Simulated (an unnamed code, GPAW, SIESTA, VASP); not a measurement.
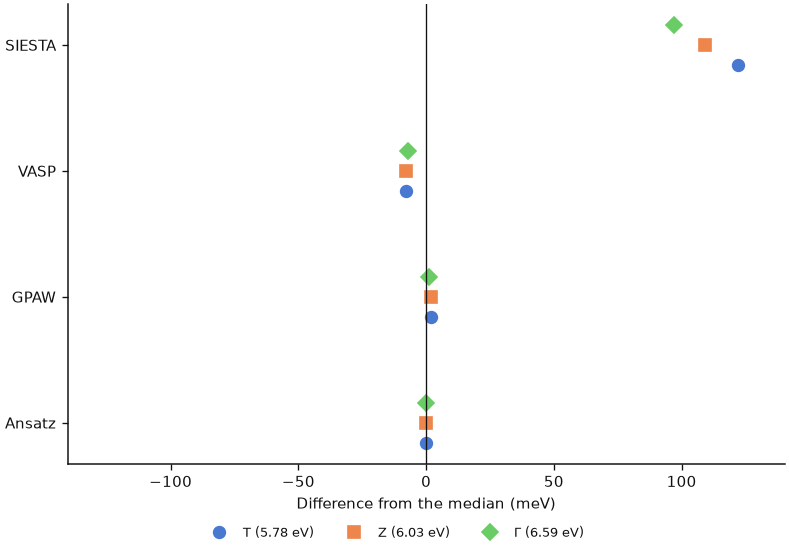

Lowest conduction level at each named k point, counted from the valence-band top at Γ, for BN, space group Pnma, 8 atoms in the cell; a = 4.88 Å, b = 2.59 Å, c = 4.29 Å, α = 90.00°, β = 90.00°, γ = 90.00°. Four programs ran PBE (no spin polarisation, no spin-orbit coupling) on the same cell and 6×10×6 k mesh. The plot shows each result less the median of the plane-wave runs, which the legend gives. In reduced coordinates of the cell that was run, T is (0.5, 0, 0.5) and Z is (0.5, 0, 0). The smallest gap over all k points computed is less than these values: 5.67 eV in the unnamed code, from the valence top at Γ to the conduction bottom at (0.333, 0, 0.333) in reduced coordinates.

How well do the programs agree?

Answer. The plane-wave programs (unnamed code, GPAW and VASP) agree within 11 meV at these points. SIESTA departs by up to +122 meV (at T). At a point that isn't plotted the departure is larger: +183 meV for SIESTA at R.

| program | kind | valence electrons | T (eV) | Z (eV) | Γ (eV) |
| --- | --- | --- | --- | --- | --- |
| unnamed code | plane waves | 32 | 5.781 | 6.033 | 6.595 |
| GPAW | plane waves | 32 | 5.783 | 6.035 | 6.596 |
| VASP | plane waves | 32 | 5.773 | 6.025 | 6.588 |
| SIESTA | local basis | 32 | 5.903 | 6.142 | 6.692 |

Settings. Unnamed-code PAW, 420 eV cutoff, Fermi-Dirac smearing of 0.05 eV (unnamed code). GPAW PAW data sets (gpaw-data 1.2.1), 800 eV cutoff, Fermi-Dirac smearing of 0.05 eV (GPAW 26.7.0). VASP PAW PBE potentials, release 64 (N, B), 520 eV cutoff, Fermi-Dirac smearing of 0.05 eV (VASP). PseudoDojo 0.4 standard (PBE files), DZP (energy shift 0.003 Ry) basis, Fermi-Dirac smearing of 0.05 eV (SIESTA).

LDA, GGA and most meta-GGA functionals understate gaps. The usual form of BN is layered hexagonal. SIESTA: the basis of atomic orbitals isn't converged, which shifts gaps and empty levels.

Time and hardware:

|  | unnamed code | GPAW | VASP | SIESTA |
| --- | --- | --- | --- | --- |
| wall time | 1.4 s | – | – | – |
| run on | 4 threads | 1 thread | 1 core | 1 thread |
| processor | Arm Neoverse V2 | Intel Xeon at 2.5 GHz (Skylake/Cascade Lake) | Intel Xeon Platinum 8259CL (Skylake/Cascade Lake) | AMD EPYC 7R43 (Zen 3) |
| launch command | `dft run input.yaml --threads 4 --pin off --max-ram 10240MiB --backend cpu --events-out ev --progress --plain --runs-dir out` | `OMP_NUM_THREADS=1 python run.py` | `mpirun -np 1 vasp_std > vasp.out` | `siesta BN.fdf > BN.out 2>&1` |

Time is that of a single run on a shared host, so it is rough. A time includes anything else that the run computed. The unnamed code was a development build.
